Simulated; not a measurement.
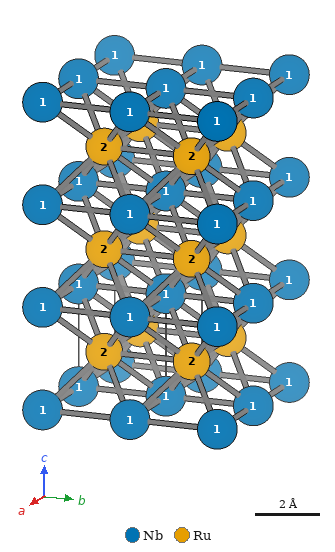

The starting point is a symmetric starting cell of NbRu. Style: ball-and-stick. Shown: the cell of the calculation, repeated 2 × 2 × 3 with one cell outlined, slightly off an axis.

The calculation used DFT PBEsol, scalar-relativistic, plane waves, PAW. Settings: plane-wave cutoff 420 eV; k-point mesh 14 × 14 × 12; occupations gaussian; smearing width 0.1 eV; no spin polarisation.

The variant: All lengths are scaled by +2.9 % (volume +9.1 %), the atoms keeping their fractional coordinates. No relaxation follows. The starting cell wasn't computed here and needn't be at equilibrium, so pressure and forces aren't due to the change alone.

> What is the effect?

The pressure is −15.3 GPa (not all of it need come from the change, since the unchanged cell can be under pressure at this level too). The principal stresses (compression positive) are −16.1 GPa along c and −14.9 GPa across it. All forces vanish by symmetry. Some distances before and after: Nb–Nb 3.000 → 3.088 Å, Ru–Ru 3.000 → 3.088 Å, Nb–Ru 2.712 → 2.792 Å. The space group stays P4/mmm (No. 123).

The changed structure in the same view:

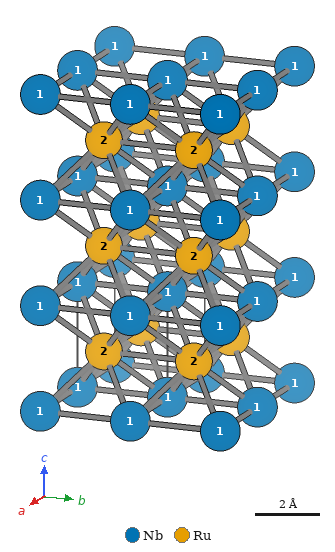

Cost: the PBEsol single point behind this (2 atoms in its input) took 12 s (wall time) on one thread (processor not recorded). The program was a development build.
